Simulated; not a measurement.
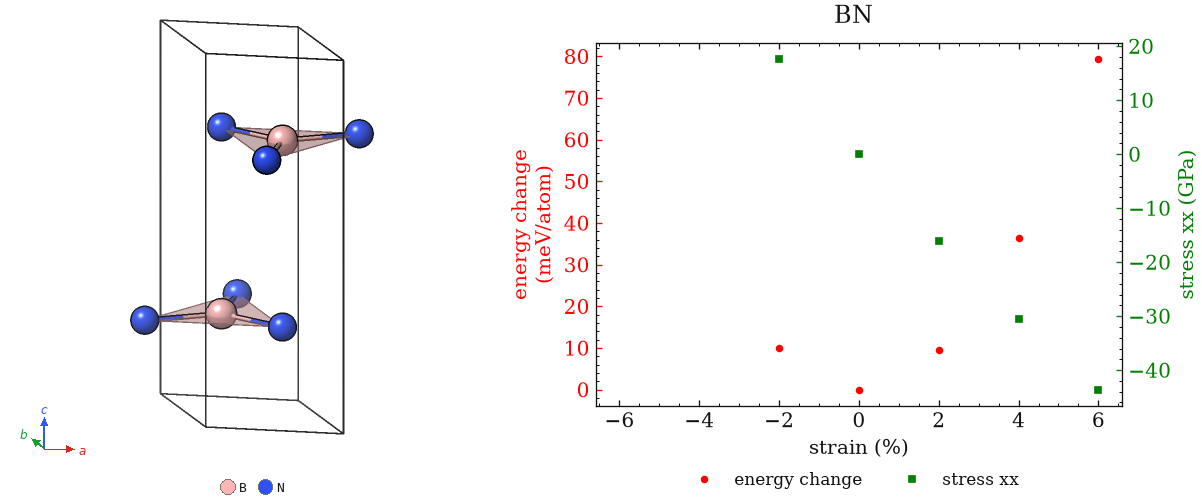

The figure shows the energy change and stress xx against strain for BN, space group P6_3/mmc (No. 194). The cell is drawn beside the plot.

The given structure:
```xyz
4
Lattice="2.5009 0.0000 0.0000 -1.2505 2.1659 0.0000 0.0000 0.0000 6.8743" Properties=species:S:1:pos:R:3 pbc="T T T"
B     0.0000    1.4439    1.7186
B     1.2505    0.7220    5.1557
N     0.0000    1.4439    5.1557
N     1.2505    0.7220    1.7186
```

Computed with an electronic-structure code: energy, stress and cell of a relaxed crystal along a series of strains, atoms and what the cell freedom names relaxed within the symmetry; stress is positive in compression; plane waves with PAW datasets, Γ-centred k mesh; energies extrapolated to zero smearing. Level: r2SCAN, no spin polarisation.

- wave cutoff: 500 eV
- k mesh: 12×12×4
- occupations: Gaussian
- smearing width: 0.02 eV
- strain kind: uniaxial along a
- cell freedom: lengths b and c free, angles held

The points at strain −6 % and −4 % are left out of the plot. What values does the calculation give there?

```tsv
strain (%)	energy change (meV/atom)	stress xx (GPa)
-6	97.29	58
-4	41.80	37
```

Wall-clock times with 4 atoms in the input: r2SCAN single point, 4.1 s; r2SCAN cell relaxation (6 runs), 74 to 99 s each. They ran on one thread of Arm Neoverse V1. The times give a sense of scale, and aren't a controlled comparison. The hosts were shared with other jobs. The program was a development build.
